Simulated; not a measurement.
System: SiRu$_{2}$.

Input

```
crystal:
  lattice:
    - [5.3039810652, 0.0, 0.0]
    - [0.0, 4.0303853649, 0.0]
    - [0.0, 0.0, 7.44173757]
  atoms:
    - { symbol: Si, position: [0.2991096415, 0.25, 0.9017156379] }
    - { symbol: Si, position: [0.7008903585, 0.75, 0.0982843621] }
    - { symbol: Si, position: [0.7991096415, 0.25, 0.5982843621] }
    - { symbol: Si, position: [0.2008903585, 0.75, 0.4017156379] }
    - { symbol: Ru, position: [0.5139284123, 0.75, 0.7879401018] }
    - { symbol: Ru, position: [0.4860715877, 0.25, 0.2120598982] }
    - { symbol: Ru, position: [0.0139284123, 0.75, 0.7120598982] }
    - { symbol: Ru, position: [0.9860715877, 0.25, 0.2879401018] }
    - { symbol: Ru, position: [0.8333637088, 0.25, 0.9348537416] }
    - { symbol: Ru, position: [0.1666362912, 0.75, 0.0651462584] }
    - { symbol: Ru, position: [0.3333637088, 0.25, 0.5651462584] }
    - { symbol: Ru, position: [0.6666362912, 0.75, 0.4348537416] }
basis:
  ecutwfc: 500
kpoints:
  mp_grid: { grid: [8, 10, 6] }
hamiltonian:
  xc: r2scan
scf:
  occupations: { method: gaussian, width: 0.1 }
output:
  forces: true
  stress: true
  eigenvalues: true
  write_density: true
  write_potential: true
  elf: true
  volumetric_format: npy
relax:
  adjacent_minimum: "off"
  f_tol: 0.005
  max_steps: 50
  cell: { stress_tol: 0.05 }
```

Command:

```sh
dft run input.yaml --threads 4 --pin off --max-ram 10240MiB --backend cpu --events-out ev --progress --plain --runs-dir out
```

Below, planes, directions and counts refer to the conventional cell (a = 5.26 Å, b = 4.01 Å, c = 7.39 Å, α = 90.00°, β = 90.00°, γ = 90.00°).

The fields are those of the run's last geometry, not of the input's.

Space group Pnma; a cell that goes back to a database of computed crystals (as listed there, or changed since), not necessarily the ambient phase; computed without spin polarisation.

Theory: DFT r2SCAN, scalar-relativistic, plane waves, PAW.

### What will maps of the valence pseudo-density and electron localisation function show?

Si–Ru (2.47 Å): ρ is about 0.5 e/Å³ halfway; the ELF peaks at about 0.70 in the valence shell of Si, 0.9 Å from its nucleus, and is about 0.45 at the midpoint.
Si–Ru (2.47 Å): ρ at the midpoint is about 0.5 e/Å³; the ELF peaks at about 0.70 in the valence shell of Si, 0.9 Å from its nucleus, and is about 0.45 at the midpoint.
Si–Ru (2.82 Å): the density is about 0.27 e/Å³ at the midpoint; the ELF peaks at about 0.55 in the valence shell of Si, 1.0 Å from its nucleus, and drops to about 0.20 between the two atoms (no shared electron pair shows on this line).

### Metal or insulator at this level of theory?

It is gapless in this calculation (a metal or semimetal).

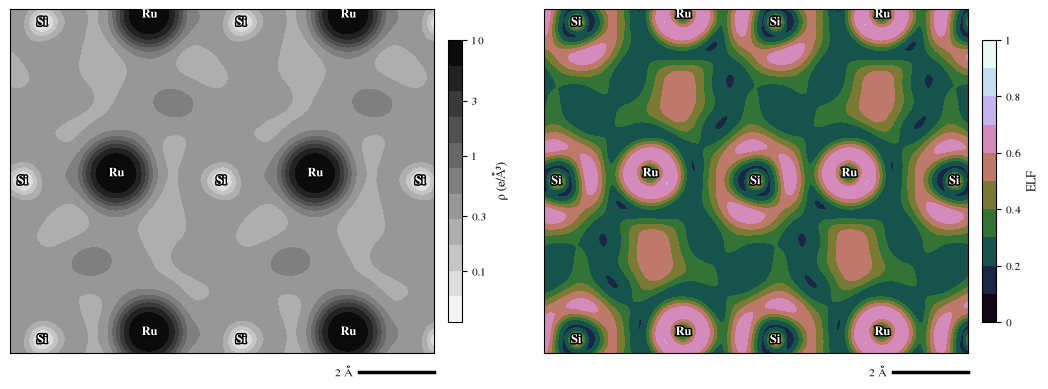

Computed valence pseudo-density and electron localisation function on the (011) plane of the conventional cell, in this order. 

Timing: a run of the r2SCAN cell relaxation behind this (12 atoms in its input) needed 6.5 min on 4 threads of Intel Xeon Platinum 8259CL (Skylake/Cascade Lake), with a peak memory of 2 GiB. The host was shared, and the program was a development build.
